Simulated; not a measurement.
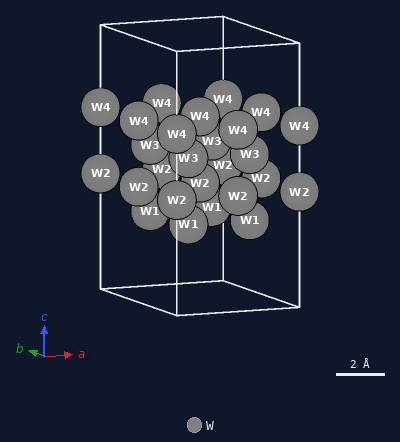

*The structure as given in the input (spheres-only view of the 2 × 2 repeat of the cell, with the vacuum cut short, seen slightly off an axis; atoms are numbered from 1 in the order of the input). An atom can appear more than once, as a periodic image.*

## Run report: W, geometry relaxation (part 1 of 2)

The run: geometry relaxation of W (slab, 4 atoms in the cell). Method and program: DFT LDA, scalar-relativistic, plane waves, PAW, PAW set soft_1, no spin polarisation.

The structure derives from an entry of the Crystallography Open Database. The input holds or restrains some coordinates. Figures and captions count atoms from 1; the log counts them from 0 in places.

## The input
```yaml
crystal:
  lattice:
    - [2.8093052383, 0.0, 0.0]
    - [0.0, 3.9729575688, 0.0]
    - [0.0, 0.0, 18.2139578574]
  atoms:
    - { symbol: W, position: [0.5, 0.5, 0.3843206433] }
    - { symbol: W, position: [0.0, 0.0, 0.4614402144] }
    - { symbol: W, position: [0.5, 0.5, 0.5385597856] }
    - { symbol: W, position: [0.0, 0.0, 0.6156793567] }
basis:
  ecutwfc: 420
kpoints:
  mp_grid: { grid: [10, 7, 1] }
hamiltonian:
  xc: lda
  pseudopotentials: { kind: paw, paw: { folder: soft_1 } }
scf:
  occupations: { method: gaussian, width: 0.1 }
output:
  forces: true
  eigenvalues: true
relax:
  adjacent_minimum: "off"
  f_tol: 0.03
  max_steps: 50
  constraints: [{ sites: [0, 1] }]
efield:
  axis: 3
  dipole_correction: true
  ramp_width: 0.04
```

Command:
```bash
dft run input.yaml --threads 2 --pin off --max-ram 6144MiB --backend cpu --events-out ev --progress --plain --runs-dir out
```

## Log
```
Warning: [file] the record states the generating functional pbe (its physics header spells it `PBE`), which answers neither for hamiltonian.xc's functional nor for the lda family's — results may be inconsistent (PPs are generated against a specific XC)
Engine: dft, x86_64-unknown-linux-gnu
Pseudopotentials: kind: paw
Pseudopotential: W, paw, valence charge 14, recommended cutoff 420 eV (normal), [file]
Functional definition: SPW92
  exchange = slater_x
  correlation = pw_c
Crystal: 4 atoms, lattice volume = 203.291 Å³
Basis set: ecut = 420 eV, 3997 PW (Γ)
Bands: 34, of which v1, the nominal top of the filled ones, is band 28 counted from 1 (27 counted from 0)
Symmetry: 4 space group operations
k-points: 24 of 70
Non-local potential: W, projectors of the file, l = 0: 3, l = 1: 2, l = 2: 2, l = 3: 1
PAW form: soft (Blöchl's): semilocal exchange-correlation on the pseudo side does not see the compensation charge
PAW frozen core: W, regenerated for the run's functional, and the local potential with it (the file was generated under x = pbe(κ = 0.804, μ = 0.2195149727645171), c = pbe(β = 0.06672455060314922))
PAW one-centre angular grid: W, 590 points (default); XC on 64 Gauss nodes
Initial density: superposition of atomic densities (neutral atoms: chi_scale 0, normalization atom)
Initial wavefunctions: pseudopotential atomic-orbital guess
Functional: x = slater, c = lda
SCF iter   1: F=—  HF=-40519.723833 eV  |F-HF|=—  |Δ(HF+E_count)|=         —  Δρ=5.04e-2  dr2=3.66e1  ethr=3.10e-3  p=-0.000 e·Å  D=-1.53e-14 V/Å  ΔV_dip=0.00 eV  dr2_dipole=7.35e-9  V_vac-E_F(+/−)=7.27/7.27 eV  ⟨swp⟩=8.5  Hψ=4035  notcnv=0
efield: sawtooth ramp at fractional position 0.9800 (placed from the atoms, in the widest stretch of the axis that holds none; the zero of the levels goes with the place), width 0.0400; the density the first Hamiltonian is built on has a dipole p = -0.000 e·Å; the dipole correction subtracts the counter field D = -1.53e-14 V/Å, which shifts the + side's vacuum level by +0.00 eV against the − side's; the planar-averaged density in the ramp window peaks in size at 7.3e-7 e/Å³
preconditioner: auto → LDOS  [metal: Δε(μ)=0.027 eV  Ē_g=4.543 eV  σ=0.100 eV  W_gap=0.15  n_scr=30 (ndim 8)  ℏωp=12.8 eV  f_vac=0.554  D(μ)=2.83/eV (n_scr^D=10)  β→1.0]
SCF iter   2: F=—  HF=-40525.186996 eV  |F-HF|=—  |Δ(HF+E_count)|=    5.46e0  Δρ=8.51e-2  dr2=1.39e2  ethr=3.10e-3  p=0.001 e·Å  D=7.93e-4 V/Å  ΔV_dip=-0.01 eV  dr2_dipole=3.58e-4  V_vac-E_F(+/−)=0.77/0.78 eV  ⟨swp⟩=5.6  Hψ=2330  notcnv=0  defer=26  recentre
SCF iter   3: F=—  HF=-40516.182739 eV  |F-HF|=—  |Δ(HF+E_count)|=    9.00e0  Δρ=1.62e-2  dr2=4.04e0  ethr=3.10e-3  p=0.000 e·Å  D=1.40e-4 V/Å  ΔV_dip=-0.00 eV  dr2_dipole=4.18e-6  V_vac-E_F(+/−)=5.68/5.68 eV  ⟨swp⟩=4.5  Hψ=2312  notcnv=0  defer=19
SCF iter   4: F=—  HF=-40515.756197 eV  |F-HF|=—  |Δ(HF+E_count)|=   4.27e-1  Δρ=6.24e-3  dr2=2.93e-1  ethr=3.10e-3  p=0.000 e·Å  D=4.20e-5 V/Å  ΔV_dip=-0.00 eV  dr2_dipole=9.61e-7  V_vac-E_F(+/−)=4.52/4.52 eV  ⟨swp⟩=2.7  Hψ=1395  notcnv=0  defer=23
SCF iter   5: F=—  HF=-40515.741696 eV  |F-HF|=—  |Δ(HF+E_count)|=   1.45e-2  Δρ=2.68e-3  dr2=1.49e-2  ethr=5.24e-4  p=0.000 e·Å  D=3.71e-5 V/Å  ΔV_dip=-0.00 eV  dr2_dipole=1.09e-6  V_vac-E_F(+/−)=4.44/4.44 eV  ⟨swp⟩=2.6  Hψ=1160  notcnv=0  defer=22
SCF iter   6: F=—  HF=-40515.737857 eV  |F-HF|=—  |Δ(HF+E_count)|=   3.84e-3  Δρ=9.30e-4  dr2=1.55e-3  ethr=2.67e-5  p=0.000 e·Å  D=1.08e-6 V/Å  ΔV_dip=-0.00 eV  dr2_dipole=2.45e-9  V_vac-E_F(+/−)=4.45/4.45 eV  ⟨swp⟩=2.7  Hψ=1517  notcnv=0  defer=22
SCF iter   7: F=—  HF=-40515.738252 eV  |F-HF|=—  |Δ(HF+E_count)|=   3.95e-4  Δρ=3.93e-4  dr2=3.83e-4  ethr=2.77e-6  p=0.000 e·Å  D=1.83e-6 V/Å  ΔV_dip=-0.00 eV  dr2_dipole=5.85e-9  V_vac-E_F(+/−)=4.46/4.46 eV  ⟨swp⟩=2.7  Hψ=1480  notcnv=0  defer=22
SCF iter   8: F=—  HF=-40515.738200 eV  |F-HF|=—  |Δ(HF+E_count)|=   5.27e-5  Δρ=1.71e-4  dr2=4.39e-5  ethr=6.85e-7  p=-0.000 e·Å  D=-4.26e-6 V/Å  ΔV_dip=0.00 eV  dr2_dipole=2.93e-9  V_vac-E_F(+/−)=4.45/4.45 eV  ⟨swp⟩=2.2  Hψ=1157  notcnv=0  defer=22
SCF iter   9: F=-40515.738204 eV  HF=-40515.738202 eV  |F-HF|=1.59e-6  |Δ(HF+E_count)|=   2.74e-6  Δρ=4.61e-5  dr2=3.63e-6  ethr=4.02e-8  p=0.000 e·Å  D=8.16e-7 V/Å  ΔV_dip=-0.00 eV  dr2_dipole=1.38e-10  V_vac-E_F(+/−)=4.45/4.45 eV  ⟨swp⟩=12.3  Hψ=4320  notcnv=0
SCF 1 converged in 9 iterations: F = -40515.738204 eV  dr2 = 3.63e-6
  greatest PAW one-centre occupation: 0.999 electrons in one spin orbital (limit 2), on the W atom at site 1 (counted from 0), in its partial waves of l = 0
relax step   1: F+E_penalty+E_count = -40515.73820389 eV  Δ(F+E_penalty+E_count) = +0.000e0 eV  max|allowed force component| = 2.333e0 eV/Å  Δτ_max = 0.0000 Å  (9 SCF iters, dr2 threshold 2.25e-5 eV, accepted)
Initial density: handed on by an earlier stage of this run
Initial wavefunctions: those handed on with the density
iter 1 solved again at ethr=2.20e-3 eV; its pass at ethr=3.10e-3 eV (dr2=1.23e0 eV) is discarded
SCF iter   1: F=—  HF=-40516.225248 eV  |F-HF|=—  |Δ(HF+E_count)|=         —  Δρ=1.38e-2  dr2=1.45e0  ethr=2.20e-3  p=0.000 e·Å  D=7.25e-7 V/Å  ΔV_dip=-0.00 eV  dr2_dipole=2.68e-1  V_vac-E_F(+/−)=4.49/4.49 eV  ⟨swp⟩=1.2  Hψ=3322  notcnv=0  defer=15
efield: sawtooth ramp at fractional position 0.9800 (handed on by an earlier solve), width 0.0400; the density the first Hamiltonian is built on has a dipole p = 0.000 e·Å; the dipole correction subtracts the counter field D = 7.25e-7 V/Å, which shifts the + side's vacuum level by -0.00 eV against the − side's; the planar-averaged density in the ramp window peaks in size at 2.9e-6 e/Å³
preconditioner: auto → LDOS  [metal: Δε(μ)=0.034 eV  Ē_g=4.019 eV  σ=0.100 eV  W_gap=0.19  n_scr=30 (ndim 8)  ℏωp=12.8 eV  f_vac=0.575  D(μ)=4.50/eV (n_scr^D=24)  β→1.0]
SCF iter   2: F=—  HF=-40516.186190 eV  |F-HF|=—  |Δ(HF+E_count)|=   3.91e-2  Δρ=1.01e-2  dr2=1.53e0  ethr=2.20e-3  p=-0.002 e·Å  D=-2.09e-3 V/Å  ΔV_dip=0.04 eV  dr2_dipole=3.06e-1  V_vac-E_F(+/−)=4.38/4.34 eV  ⟨swp⟩=2.6  Hψ=1225  notcnv=0  defer=15
SCF iter   3: F=—  HF=-40516.107728 eV  |F-HF|=—  |Δ(HF+E_count)|=   7.85e-2  Δρ=2.12e-3  dr2=2.40e-2  ethr=2.20e-3  p=-0.006 e·Å  D=-5.63e-3 V/Å  ΔV_dip=0.10 eV  dr2_dipole=4.99e-4  V_vac-E_F(+/−)=4.52/4.41 eV  ⟨swp⟩=2.1  Hψ=1289  notcnv=0  defer=20
SCF iter   4: F=—  HF=-40516.102539 eV  |F-HF|=—  |Δ(HF+E_count)|=   5.19e-3  Δρ=9.73e-4  dr2=2.69e-3  ethr=4.29e-5  p=-0.007 e·Å  D=-5.89e-3 V/Å  ΔV_dip=0.11 eV  dr2_dipole=6.17e-8  V_vac-E_F(+/−)=4.53/4.43 eV  ⟨swp⟩=3.3  Hψ=1504  notcnv=0  defer=22
SCF iter   5: F=—  HF=-40516.102405 eV  |F-HF|=—  |Δ(HF+E_count)|=   1.33e-4  Δρ=4.51e-4  dr2=5.09e-4  ethr=4.80e-6  p=-0.008 e·Å  D=-7.37e-3 V/Å  ΔV_dip=0.13 eV  dr2_dipole=6.86e-5  V_vac-E_F(+/−)=4.56/4.42 eV  ⟨swp⟩=2.1  Hψ=1152  notcnv=0  defer=22
SCF iter   6: F=—  HF=-40516.102540 eV  |F-HF|=—  |Δ(HF+E_count)|=   1.35e-4  Δρ=1.32e-4  dr2=3.66e-5  ethr=9.08e-7  p=-0.009 e·Å  D=-8.03e-3 V/Å  ΔV_dip=0.15 eV  dr2_dipole=1.86e-6  V_vac-E_F(+/−)=4.57/4.42 eV  ⟨swp⟩=2.2  Hψ=1115  notcnv=0  defer=22
SCF iter   7: F=-40516.102548 eV  HF=-40516.102550 eV  |F-HF|=1.66e-6  |Δ(HF+E_count)|=   9.56e-6  Δρ=4.19e-5  dr2=5.79e-6  ethr=6.54e-8  p=-0.009 e·Å  D=-8.19e-3 V/Å  ΔV_dip=0.15 eV  dr2_dipole=1.17e-7  V_vac-E_F(+/−)=4.57/4.42 eV  ⟨swp⟩=10.9  Hψ=3574  notcnv=0
SCF 2 converged in 7 iterations: F = -40516.102548 eV  dr2 = 5.79e-6
relax step   2: F+E_penalty+E_count = -40516.10254811 eV  Δ(F+E_penalty+E_count) = -3.643e-1 eV  max|allowed force component| = 6.846e-1 eV/Å  Δτ_max = 0.1996 Å  (7 SCF iters, dr2 threshold 1.00e-4 eV, accepted)
SCF iter   1: F=—  HF=-40516.274044 eV  |F-HF|=—  |Δ(HF+E_count)|=         —  Δρ=1.32e-2  dr2=1.91e0  ethr=3.10e-3  p=-0.009 e·Å  D=-8.19e-3 V/Å  ΔV_dip=0.15 eV  dr2_dipole=3.28e-1  V_vac-E_F(+/−)=4.60/4.45 eV  ⟨swp⟩=4.7  Hψ=2030  notcnv=0  defer=19
efield: sawtooth ramp at fractional position 0.9800 (handed on by an earlier solve), width 0.0400; the density the first Hamiltonian is built on has a dipole p = -0.009 e·Å; the dipole correction subtracts the counter field D = -8.19e-3 V/Å, which shifts the + side's vacuum level by +0.15 eV against the − side's; the planar-averaged density in the ramp window peaks in size at 2.3e-6 e/Å³
preconditioner: auto → LDOS  [metal: Δε(μ)=0.052 eV  Ē_g=4.162 eV  σ=0.100 eV  W_gap=0.28  n_scr=30 (ndim 8)  ℏωp=12.8 eV  f_vac=0.581  D(μ)=3.94/eV (n_scr^D=20)  β→1.0]
SCF iter   2: F=—  HF=-40516.257053 eV  |F-HF|=—  |Δ(HF+E_count)|=   1.70e-2  Δρ=1.03e-2  dr2=1.40e0  ethr=3.10e-3  p=0.006 e·Å  D=5.04e-3 V/Å  ΔV_dip=-0.09 eV  dr2_dipole=1.27e-1  V_vac-E_F(+/−)=4.27/4.36 eV  ⟨swp⟩=2.1  Hψ=1343  notcnv=0  defer=20
SCF iter   3: F=—  HF=-40516.159436 eV  |F-HF|=—  |Δ(HF+E_count)|=   9.76e-2  Δρ=1.78e-3  dr2=2.74e-2  ethr=2.50e-3  p=-0.006 e·Å  D=-5.68e-3 V/Å  ΔV_dip=0.10 eV  dr2_dipole=1.96e-6  V_vac-E_F(+/−)=4.51/4.41 eV  ⟨swp⟩=2.1  Hψ=1142  notcnv=0  defer=20
SCF iter   4: F=—  HF=-40516.153067 eV  |F-HF|=—  |Δ(HF+E_count)|=   6.37e-3  Δρ=5.15e-4  dr2=1.58e-3  ethr=4.89e-5  p=-0.008 e·Å  D=-7.17e-3 V/Å  ΔV_dip=0.13 eV  dr2_dipole=2.95e-4  V_vac-E_F(+/−)=4.51/4.38 eV  ⟨swp⟩=3.1  Hψ=1454  notcnv=0  defer=19
SCF iter   5: F=—  HF=-40516.152936 eV  |F-HF|=—  |Δ(HF+E_count)|=   1.31e-4  Δρ=1.66e-4  dr2=5.93e-5  ethr=2.82e-6  p=-0.011 e·Å  D=-9.49e-3 V/Å  ΔV_dip=0.17 eV  dr2_dipole=7.74e-7  V_vac-E_F(+/−)=4.54/4.37 eV  ⟨swp⟩=2.3  Hψ=1281  notcnv=0  defer=19
SCF iter   6: F=-40516.152930 eV  HF=-40516.152937 eV  |F-HF|=6.24e-6  |Δ(HF+E_count)|=   4.77e-7  Δρ=6.15e-5  dr2=1.49e-5  ethr=5.23e-8  p=-0.012 e·Å  D=-1.02e-2 V/Å  ΔV_dip=0.19 eV  dr2_dipole=4.33e-9  V_vac-E_F(+/−)=4.55/4.37 eV  ⟨swp⟩=12.2  Hψ=4241  notcnv=0
SCF 3 converged in 6 iterations: F = -40516.152930 eV  dr2 = 1.49e-5
  greatest PAW one-centre occupation: 0.999 electrons in one spin orbital (limit 2), on the W atom at site 2 (counted from 0), in its partial waves of l = 0
relax step   3: F+E_penalty+E_count = -40516.15293037 eV  Δ(F+E_penalty+E_count) = -5.038e-2 eV  max|allowed force component| = 2.529e-1 eV/Å  Δτ_max = 0.1281 Å  (6 SCF iters, dr2 threshold 2.93e-5 eV, accepted)
SCF iter   1: F=—  HF=-40516.157066 eV  |F-HF|=—  |Δ(HF+E_count)|=         —  Δρ=1.74e-3  dr2=1.80e-2  ethr=6.39e-4  p=-0.012 e·Å  D=-1.02e-2 V/Å  ΔV_dip=0.19 eV  dr2_dipole=1.65e-3  V_vac-E_F(+/−)=4.55/4.37 eV  ⟨swp⟩=2.1  Hψ=1319  notcnv=0  defer=20
efield: sawtooth ramp at fractional position 0.9800 (handed on by an earlier solve), width 0.0400; the density the first Hamiltonian is built on has a dipole p = -0.012 e·Å; the dipole correction subtracts the counter field D = -1.02e-2 V/Å, which shifts the + side's vacuum level by +0.19 eV against the − side's; the planar-averaged density in the ramp window peaks in size at 1.8e-6 e/Å³
preconditioner: auto → LDOS  [metal: Δε(μ)=0.033 eV  Ē_g=4.085 eV  σ=0.100 eV  W_gap=0.19  n_scr=30 (ndim 8)  ℏωp=12.8 eV  f_vac=0.578  D(μ)=4.80/eV (n_scr^D=24)  β→1.0]
SCF iter   2: F=—  HF=-40516.156548 eV  |F-HF|=—  |Δ(HF+E_count)|=   5.18e-4  Δρ=9.42e-4  dr2=8.16e-3  ethr=3.22e-5  p=-0.012 e·Å  D=-1.07e-2 V/Å  ΔV_dip=0.20 eV  dr2_dipole=2.42e-6  V_vac-E_F(+/−)=4.57/4.38 eV  ⟨swp⟩=2.0  Hψ=1297  notcnv=0  defer=18
SCF iter   3: F=—  HF=-40516.155807 eV  |F-HF|=—  |Δ(HF+E_count)|=   7.41e-4  Δρ=2.77e-4  dr2=6.73e-4  ethr=1.46e-5  p=-0.011 e·Å  D=-1.00e-2 V/Å  ΔV_dip=0.18 eV  dr2_dipole=1.68e-5  V_vac-E_F(+/−)=4.56/4.37 eV  ⟨swp⟩=2.0  Hψ=1088  notcnv=0  defer=18
SCF iter   4: F=—  HF=-40516.155638 eV  |F-HF|=—  |Δ(HF+E_count)|=   1.70e-4  Δρ=5.49e-5  dr2=8.07e-6  ethr=1.20e-6  p=-0.011 e·Å  D=-1.01e-2 V/Å  ΔV_dip=0.18 eV  dr2_dipole=2.84e-8  V_vac-E_F(+/−)=4.56/4.37 eV  ⟨swp⟩=3.3  Hψ=1388  notcnv=0  defer=18
SCF iter   5: F=-40516.155639 eV  HF=-40516.155639 eV  |F-HF|=6.17e-7  |Δ(HF+E_count)|=   8.81e-7  Δρ=2.48e-5  dr2=1.09e-6  ethr=9.83e-9  p=-0.011 e·Å  D=-9.99e-3 V/Å  ΔV_dip=0.18 eV  dr2_dipole=2.86e-8  V_vac-E_F(+/−)=4.56/4.37 eV  ⟨swp⟩=10.5  Hψ=3990  notcnv=0
SCF 4 converged in 5 iterations: F = -40516.155639 eV  dr2 = 1.09e-6
relax step   4: F+E_penalty+E_count = -40516.15563920 eV  Δ(F+E_penalty+E_count) = -2.709e-3 eV  max|allowed force component| = 1.945e-2 eV/Å  Δτ_max = 0.0211 Å  (5 SCF iters, dr2 threshold 5.51e-6 eV, accepted)
iter 1 solved again at ethr=1.96e-9 eV; its pass at ethr=3.10e-3 eV (dr2=1.10e-6 eV) is discarded
```

A run of the LDA relaxation behind this (4 atoms in its input) took 51 s on 2 threads of Intel Xeon Platinum 8259CL (Skylake/Cascade Lake), with a peak memory of 0.51 GiB. The host was shared, and the program was a development build.
